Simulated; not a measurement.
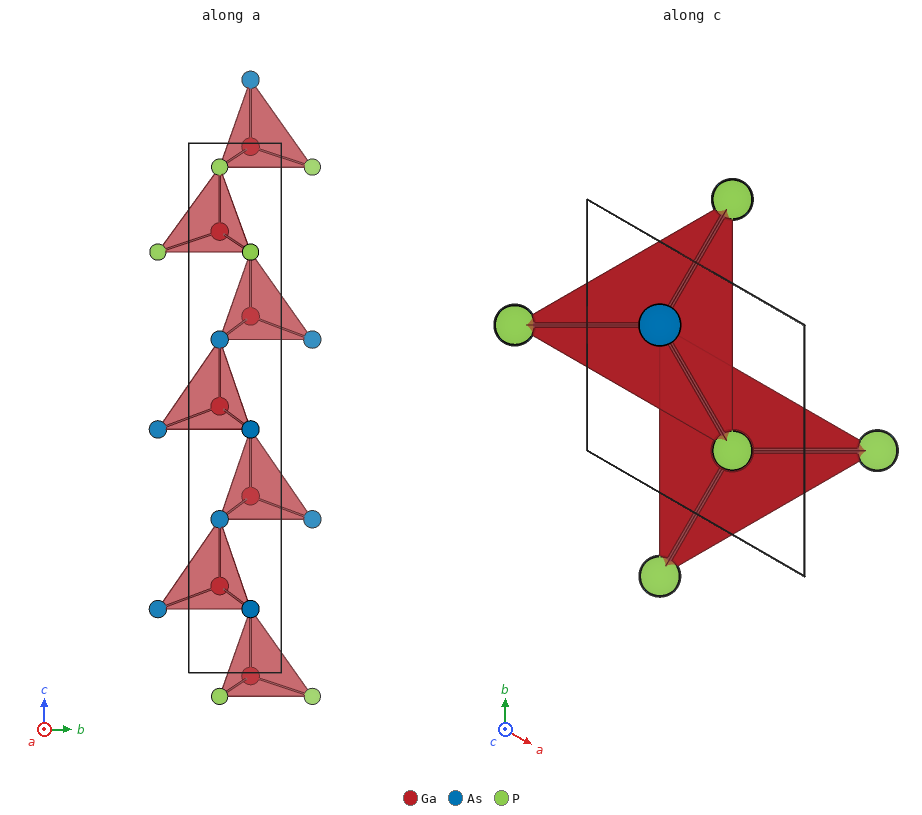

This polyhedral model is shown along the a axis and along the c axis. Atoms at the boundary of the conventional unit cell (the box) are drawn once for each face, edge or corner they touch. A few atoms beyond the faces are included.

Ga3As2P, space group P3m1 (No. 156), a = 3.99 Å, b = 3.99 Å, c = 19.75 Å, α = 90.00°, β = 90.00°, γ = 120.00°.

Setup: DFT PBE, scalar-relativistic, plane waves, PAW; a 420 eV plane-wave basis, a 12×12×2 sampling of the Brillouin zone, Gaussian smearing of 0.1 eV, no spin polarisation.

### Is the electronic structure metallic or gapped?

A semiconductor at this level, with a gap of 0.50 eV on the k-mesh (the true edges may lie between mesh points, so the gap can be somewhat smaller).

The structure comes from a structure based on an entry of the Materials Project. Relaxation method: DFT PBE, scalar-relativistic, plane waves, PAW.

Cost: the PBE cell relaxation behind this (12 atoms in its input) took 4.5 min of wall time on 2 threads of Arm Neoverse V2, with a peak memory of 1.1 GiB. The host was shared, and the program was a development build.
